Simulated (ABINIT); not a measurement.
**Run report: PdPt, geometry relaxation**

PdPt (R-3m, 2 atoms in the cell), computed with Kohn-Sham DFT of a periodic cell, PBE with D3, JTH PAW PBE v2.0, no spin polarisation (ABINIT 10.8.3).

The structure derives from a Materials Project entry. The input holds or restrains some coordinates.

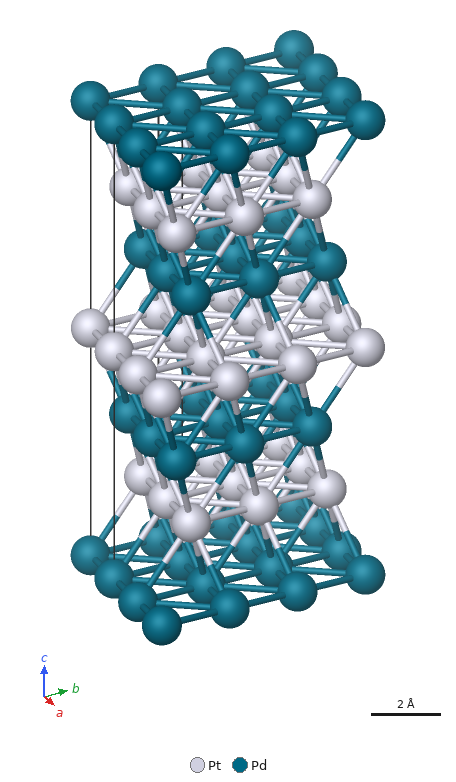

*The input geometry (ball-and-stick view of the cell 3 times as large as that of the calculation, set on its symmetry axes, repeated 3 × 3 × 1, seen slightly off an axis). An atom can appear more than once, as a periodic image.*

Near neighbours in the periodic cell (some may lie outside the picture): Pt has 6 Pd at 2.78 Å and 6 Pt at 2.77 Å; Pd has 6 Pd at 2.77 Å and 6 Pt at 2.78 Å.

The input:
```python
import json, os
import numpy as np
from ase.constraints import FixSymmetry
from ase.optimize import BFGS
from ase.filters import FrechetCellFilter
from ase.units import GPa
from ase.calculators.mixing import SumCalculator
from dftd3.ase import DFTD3
from ase.calculators.abinit import Abinit, AbinitProfile
from ase import Atoms

atoms = Atoms(['Pt', 'Pd'],
              cell=[[1.3834012978, 0.7987071117, 4.5603668681], [-1.3834012978, 0.7987071117, 4.5603668681], [0.0, -1.5974142234, 4.5603668681]],
              scaled_positions=[[0.5, 0.5, 0.5], [0.0, 0.0, 0.0]],
              pbc=True)

profile = AbinitProfile(command='abinit', pp_paths=[os.path.abspath('pseudos')])
params = dict(
    pps='pawxml', xc='PBE',
    chksymtnons=0,
    tolsym=1e-05,
    ecut=598.6505,
    pawecutdg=1197.301,
    pawxcdev=0,
    pawovlp=-1,
    kptopt=1,
    ngkpt=[7, 7, 7],
    nshiftk=1,
    shiftk=[0.0, 0.0, 0.0],
    ixc=11,
    nband=18,
    occopt=3,
    tsmear=0.05,
    nstep=100,
    tolvrs=1e-09,
    prtwf=0,
    prtden=0,
    ecutsm=0.5,
)

atoms.calc = SumCalculator([Abinit(profile=profile, directory='run', **params), DFTD3(method='pbe', damping='d3zero')])
atoms.set_constraint(FixSymmetry(atoms, symprec=1e-4))
opt = BFGS(FrechetCellFilter(atoms), trajectory='opt.traj')
converged = opt.run(fmax=0.03, steps=30)
print('converged', converged)
print('cell (A)', np.round(atoms.cell[:], 5).tolist())
energy = atoms.get_potential_energy()
forces = atoms.get_forces()
stress = atoms.get_stress()
print(f'energy {energy:.6f} eV')
print('forces (eV/A)')
print(np.round(forces, 5))
print('stress (GPa, Voigt, tension positive)', np.round(stress / GPa, 4))
json.dump(dict(energy=energy, forces=forces.tolist(), stress=stress.tolist(), cell=atoms.cell.tolist(), frac=atoms.get_scaled_positions(wrap=False).tolist()), open('results.json', 'w'))
```

File abinit.in:
```
chksymtnons 0
ecut 598.6505 eV
ecutsm 0.5
ixc 11
kptopt 1
natom 2
nband 18
ngkpt
7 7 7
nshiftk 1
nsppol 1
nstep 100
occopt 3
pawecutdg 1197.301 eV
pawovlp -1
pawxcdev 0
prtden 0
prtwf 0
shiftk
0.0 0.0 0.0
tolsym 1e-05
tolvrs 1e-09
tsmear 0.05 eV
#Definition of the unit cell
acell
1.00000000000000 1.00000000000000 1.00000000000000 Angstrom
rprim
1.37499389543882 0.79385309566569 4.53449124830592
-1.37499389543882 0.79385309566569 4.53449124830592
0.00000000000000 -1.58770619133139 4.53449124830592
chkprim 0 # Allow non-primitive cells
#Definition of the atom types
ntypat 2
znucl 46 78
#Enumerate different atomic species
typat
 2 1
pseudos "./pseudos/Pd.GGA_PBE-JTH.xml,
./pseudos/Pt.GGA_PBE-JTH.xml"
#Definition of the atoms
xcart
-0.00000000000000 -0.00000000000000 12.85341986895390
0.00000000000000 0.00000000000000 0.00000000000000
chkexit 1 # abinit.exit file in the running directory terminates after the current SCF
```

Run on 1 thread of Arm Neoverse V1, 24 GiB of memory available, shared host.

Command:
```bash
python run.py
```

The program's output:
```
Step          Energy          fmax
BFGS:    0    -4242.062535        0.387462
BFGS:    1    -4242.067227        0.211946
BFGS:    2    -4242.069414        0.009666
converged True
cell (A) [[1.37499, 0.79385, 4.53449], [-1.37499, 0.79385, 4.53449], [0.0, -1.58771, 4.53449]]
energy -4242.069414 eV
forces (eV/A)
[[0. 0. 0.]
 [0. 0. 0.]]
stress (GPa, Voigt, tension positive) [-0.058  -0.058  -0.1043 -0.      0.     -0.    ]
```

Trajectory as extended XYZ (Å, eV, eV/Å), 3 frames, from step=0 to step=2:
```
2
Lattice="1.3834 0.7987 4.5604 -1.3834 0.7987 4.5604 0.0000 -1.5974 4.5604" Properties=species:S:1:pos:R:3:forces:R:3 step=0 energy=-4242.06254
Pt    0.0000    0.0000    6.8406    0.0000   0.0000   0.0000
Pd    0.0000    0.0000    0.0000    0.0000   0.0000   0.0000
2
Lattice="1.3796 0.7965 4.5485 -1.3796 0.7965 4.5485 0.0000 -1.5930 4.5485" Properties=species:S:1:pos:R:3:forces:R:3 step=1 energy=-4242.06723
Pt    0.0000    0.0000    6.8228    0.0000   0.0000   0.0000
Pd    0.0000    0.0000    0.0000    0.0000   0.0000   0.0000
2
Lattice="1.3750 0.7939 4.5345 -1.3750 0.7939 4.5345 0.0000 -1.5877 4.5345" Properties=species:S:1:pos:R:3:forces:R:3 step=2 energy=-4242.06941
Pt    0.0000    0.0000    6.8017    0.0000   0.0000   0.0000
Pd    0.0000    0.0000    0.0000    0.0000   0.0000   0.0000
```

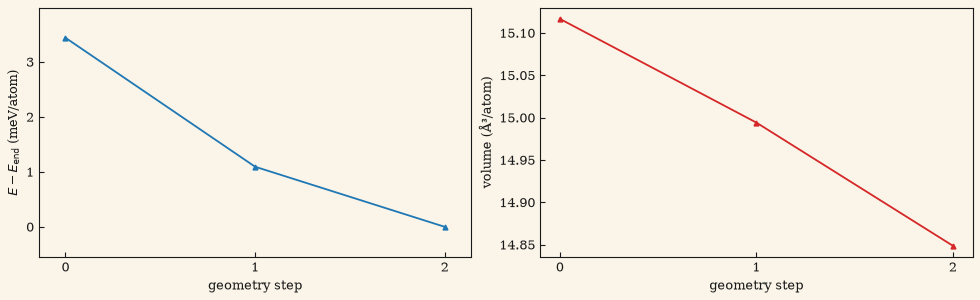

*Progress of the restrained relaxation, step by step (steps are counted from 0).*

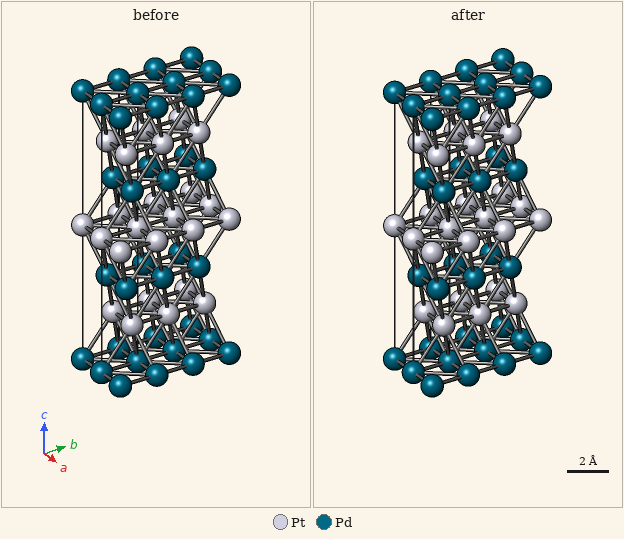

*Before (left) and after (right) the restrained relaxation, at one scale (ball-and-stick view of the cell 3 times as large as that of the calculation, set on its symmetry axes, repeated 2 × 3 × 1, seen slightly off an axis).*

The atoms keep their places relative to the cell (all moves are under 0.005 Å). The volume changes by −1.8 %, with a = b 2.767 → 2.750 Å (−0.6 %), c 13.681 → 13.603 Å (−0.6 %). Among the contacts that change: Pd2–Pd2 2.767 → 2.750 Å, Pt1–Pt1 2.767 → 2.750 Å, Pt1–Pd2 2.784 → 2.768 Å. The space group stays R-3m (No. 166). The energy falls by 3.4 meV per atom in 2 geometry steps. All forces vanish by symmetry, so only the cell relaxes. (Atoms are counted from 1 in the order of the input.)

Key numbers:

| quantity | value |
| --- | --- |
| outcome | converged under the restraints of the input |
| space group (tolerance 0.01 Å) | R-3m (166) |
| electrons treated | 28 |
| free energy | −4242.0693 eV |
| dispersion energy | −1.3433 eV |
| gap on the k-point mesh | none (metallic) |
| pressure | 0.07 GPa |
| final volume | 29.70 Å³ |
| largest force (length of the vector) at the end, held atoms and coordinates included | under 0.001 eV/Å |
| final cell | a = 4.804 Å, b = 4.804 Å, c = 4.804 Å, α = 33.26°, β = 33.26°, γ = 33.26° |
| wall time | 7.5 min |
| peak memory | 0.24 GiB |

Spin–orbit coupling is left out, which matters for Pt.
